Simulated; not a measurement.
CdAg: several calculations on one system

## 1. Vibrations

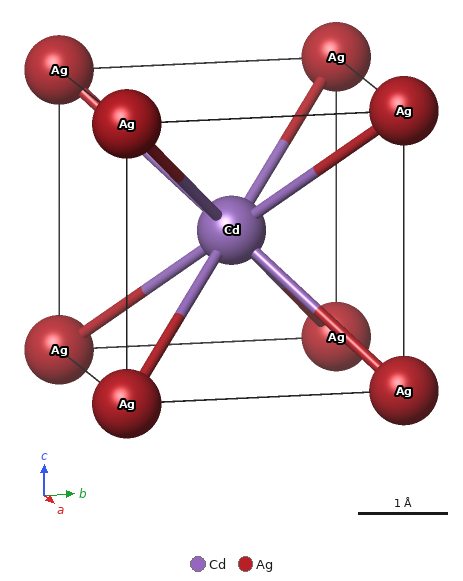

Lattice vibrations of solid CdAg relaxed at 10 GPa, space group Pm-3m (No. 221), at the zone centre. Style: ball-and-stick. Shown: the cell of the calculation, slightly off an axis.

Method: DFT PBEsol, scalar-relativistic, plane waves, PAW.

Input
```yaml
crystal:
  lattice:
    - [3.2196272784, 0.0, 0.0]
    - [0.0, 3.2196272784, 0.0]
    - [0.0, 0.0, 3.2196272784]
  atoms:
    - { symbol: Cd, position: [0.5, 0.5, 0.5] }
    - { symbol: Ag, position: [0.0, 0.0, 0.0] }
basis:
  ecutwfc: 420
kpoints:
  mp_grid: { grid: [14, 14, 14] }
hamiltonian:
  xc: pbesol
scf:
  occupations: { method: fermi_dirac, width: 0.15 }
output:
  eigenvalues: true
phonons:
  method: dfpt
  eigenvectors: true
```

Run as
```bash
dft run input.yaml --threads 1 --pin off --max-ram 3072MiB --backend cpu --events-out ev --progress --plain --runs-dir out
```

The frequencies depend somewhat on the k-mesh and the smearing.

Question: List the optical modes.

Answer: The calculation's cell holds 2 atoms, so there are 3 optical modes, in 1 level. The optical modes span T₁u. No level is unstable.

```
level  symmetry  frequency (cm⁻¹)         activity
    1       T₁u               168  infrared-active
```

In this calculation the crystal has no gap, so free carriers would screen its infrared response.

The displacement patterns (one member of each degenerate set):

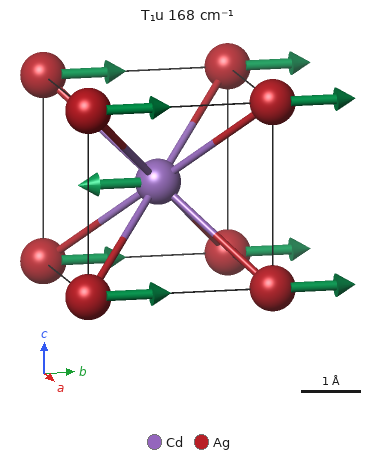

## 2. Vibrations

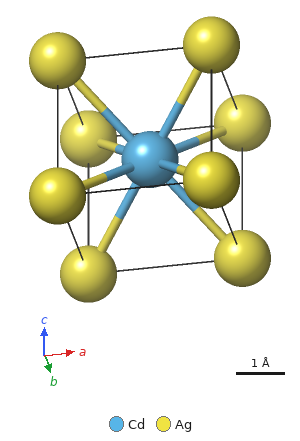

Phonons of a crystal of CdAg relaxed at 3 GPa, space group Pm-3m (No. 221), at the zone centre. The picture is a ball-and-stick view of the cell of the calculation, seen from a free direction.

The calculation used DFT PBEsol, scalar-relativistic, plane waves, PAW. (plane-wave cutoff 420 eV; k-point mesh 12 × 12 × 12; occupations fermi dirac; smearing width 0.15 eV; target pressure 3 GPa; no spin polarisation)

The frequencies depend somewhat on the k-mesh and the smearing.

Question: Which optical modes does it have, at what frequencies, and is it stable there?

Answer: The calculation's cell holds 2 atoms, so there are 3 optical modes, in 1 level. The optical modes span T₁u. No level is unstable.

```tsv
level	symmetry	frequency (cm⁻¹)	activity
1	T₁u	147	infrared-active
```

In this calculation the crystal has no gap, so free carriers would screen its infrared response.

The modes drawn as arrows (one member of each degenerate set):

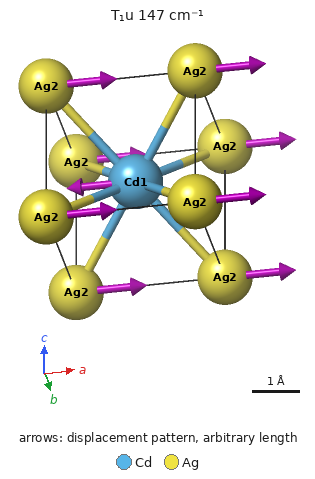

## 3. Softest mode

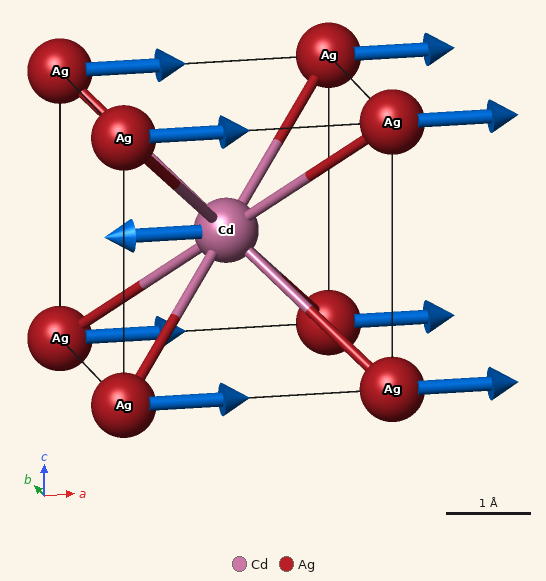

The lowest optical mode of a crystal of CdAg, space group Pm-3m (No. 221), at the zone centre. The blue arrows give the relative displacements of the atoms. Style: ball-and-stick. Shown: the cell of the calculation, slightly off an axis.

All numbers below come from DFT PBEsol, scalar-relativistic, plane waves, PAW. (plane-wave cutoff 420 eV; k-point mesh 12 × 12 × 12; occupations fermi dirac; smearing width 0.15 eV; no spin polarisation)

The frequencies depend somewhat on the k-mesh and the smearing.

> Is the structure stable against all modes at this point?

Yes: this softest mode has a real frequency, and so have all others here. That speaks for this wave vector alone: the rest of the zone isn't judged here. This is the T₁u mode (triply degenerate; one member of the set is drawn) at 137 cm⁻¹, the only optical level, infrared-active by symmetry. The Ag sublattice moves against the Cd sublattice, along a; the kinetic energy is shared as Ag 51 %, Cd 49 %. In this calculation the crystal has no gap, so free carriers would screen its infrared response.

## 4. Softest mode

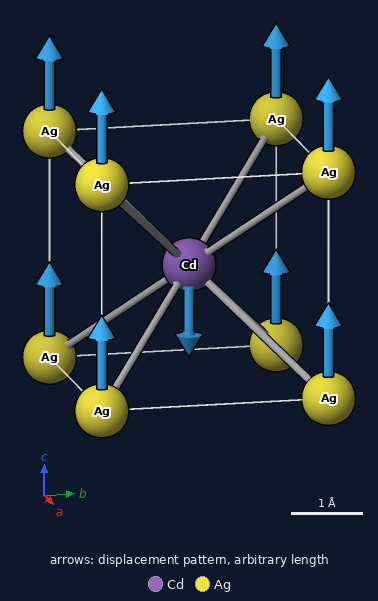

The lowest optical mode of a crystal of CdAg at 0.98 times its rest volume, space group Pm-3m (No. 221), at the zone centre. Displacements are drawn as blue arrows; their common scale and sign are arbitrary. A ball-and-stick model of the cell of the calculation, seen slightly off an axis.

Method: DFT PBEsol, scalar-relativistic, plane waves, PAW. Set-up: plane-wave cutoff 420 eV; k-point mesh 12 × 12 × 12; occupations fermi dirac; smearing width 0.15 eV; no spin polarisation.

The frequencies depend somewhat on the k-mesh and the smearing.

### Is the structure stable against all modes at this point?

Yes: this softest mode has a real frequency, and so have all others here. That speaks for this wave vector alone: the rest of the zone isn't judged here. This is the T₁u mode (triply degenerate; one member of the set is drawn) at 144 cm⁻¹, the only optical level, infrared-active by symmetry. The Ag sublattice moves against the Cd sublattice, along c; the kinetic energy is shared as Ag 51 %, Cd 49 %. In this calculation the crystal has no gap, so free carriers would screen its infrared response.

Time and hardware: 4 timed runs behind this (PBEsol phonon) needed 19 to 37 s of wall time each, on one thread of Arm Neoverse V2 or Intel Xeon 6975P-C (Granite Rapids). The hosts were shared with other jobs. The program was a development build.
